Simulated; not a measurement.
SiO2

```
CELL_PARAMETERS angstrom
8.44706 0.00000 0.00000
0.00000 8.44706 0.00000
0.00000 0.00000 8.44706
ATOMIC_POSITIONS crystal
Si 0.64125 0.14125 0.35875
Si 0.14125 0.64125 0.85875
Si 0.14125 0.14125 0.14125
Si 0.64125 0.64125 0.64125
Si 0.85875 0.35875 0.14125
Si 0.35875 0.85875 0.64125
Si 0.35875 0.35875 0.35875
Si 0.85875 0.85875 0.85875
Si 0.35875 0.64125 0.14125
Si 0.85875 0.14125 0.64125
Si 0.35875 0.14125 0.85875
Si 0.85875 0.64125 0.35875
Si 0.14125 0.85875 0.35875
Si 0.64125 0.35875 0.85875
Si 0.14125 0.35875 0.64125
Si 0.64125 0.85875 0.14125
O 0.50000 0.25000 0.43023
O 0.00000 0.75000 0.93023
O 0.43023 0.50000 0.25000
O 0.93023 0.00000 0.75000
O 0.00000 0.25000 0.56977
O 0.50000 0.75000 0.06977
O 0.43023 0.00000 0.75000
O 0.93023 0.50000 0.25000
O 0.25000 0.06977 0.00000
O 0.75000 0.56977 0.50000
O 0.75000 0.25000 0.25000
O 0.25000 0.75000 0.75000
O 0.56977 0.00000 0.25000
O 0.06977 0.50000 0.75000
O 0.75000 0.43023 0.00000
O 0.25000 0.93023 0.50000
O 0.00000 0.25000 0.06977
O 0.50000 0.75000 0.56977
O 0.00000 0.75000 0.43023
O 0.50000 0.25000 0.93023
O 0.25000 0.43023 0.50000
O 0.75000 0.93023 0.00000
O 0.25000 0.25000 0.25000
O 0.75000 0.75000 0.75000
O 0.06977 0.00000 0.25000
O 0.56977 0.50000 0.75000
O 0.25000 0.75000 0.25000
O 0.75000 0.25000 0.75000
O 0.25000 0.25000 0.75000
O 0.75000 0.75000 0.25000
O 0.25000 0.56977 0.00000
O 0.75000 0.06977 0.50000
```

Space group Ia-3; a cell that goes back to a database of computed crystals (as listed there, or changed since), not necessarily the ambient phase.

Method: DFT r2SCAN, scalar-relativistic, plane waves, PAW.

Core electrons are frozen (PAW), and the valence fields are smoothed inside the atomic spheres.

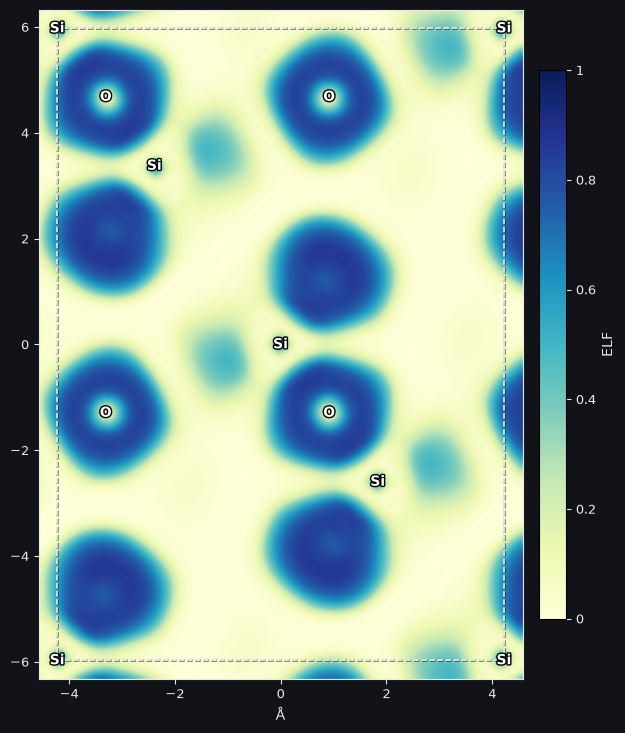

Figure 1. ELF on the (110) plane of the conventional cell.

Interpret the plot.

The plane passes through Si and O nuclei.
Atoms just off the plane (O, 0.4 Å away) can leave unmarked features too.
Si–O (1.59 Å): the ELF peaks at about 0.85 between the atoms: a polar covalent bond.
The ELF also peaks beside O, away from the bonds: lone-pair regions.

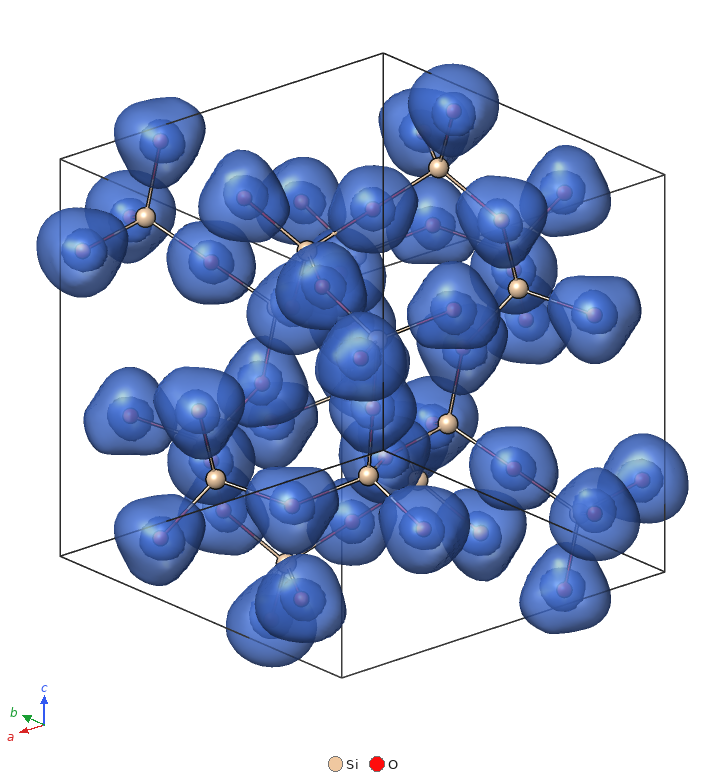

Figure 2. Isosurface of the electron localisation function at 0.75 (blue), seen at an oblique angle. Core shells and regions of very low density are left out. Sticks mark near contacts.

Identify the bonds, lone pairs and shells in this picture.

The surface consists of 32 regions on O in which the atom's valence shell and bonds are merged, counted in one cell of 48 atoms. Regions shared between cells count once.

Does the calculation make it a metal, or give it a gap?

It is gapped, with a Kohn–Sham gap of 6.6 eV on the k-point mesh (the band edges may lie off the mesh, which would make the gap smaller).

The r2SCAN single point behind this (24 atoms in its input) took 53 s of wall time on 4 threads of Intel Xeon Platinum 8488C (Sapphire Rapids), with a peak memory of 2.6 GiB. The command was `dft run input.yaml --threads 4 --pin off --max-ram 10240MiB --backend cpu --events-out ev --progress --plain --runs-dir out`. The host was shared, and the program was a development build.
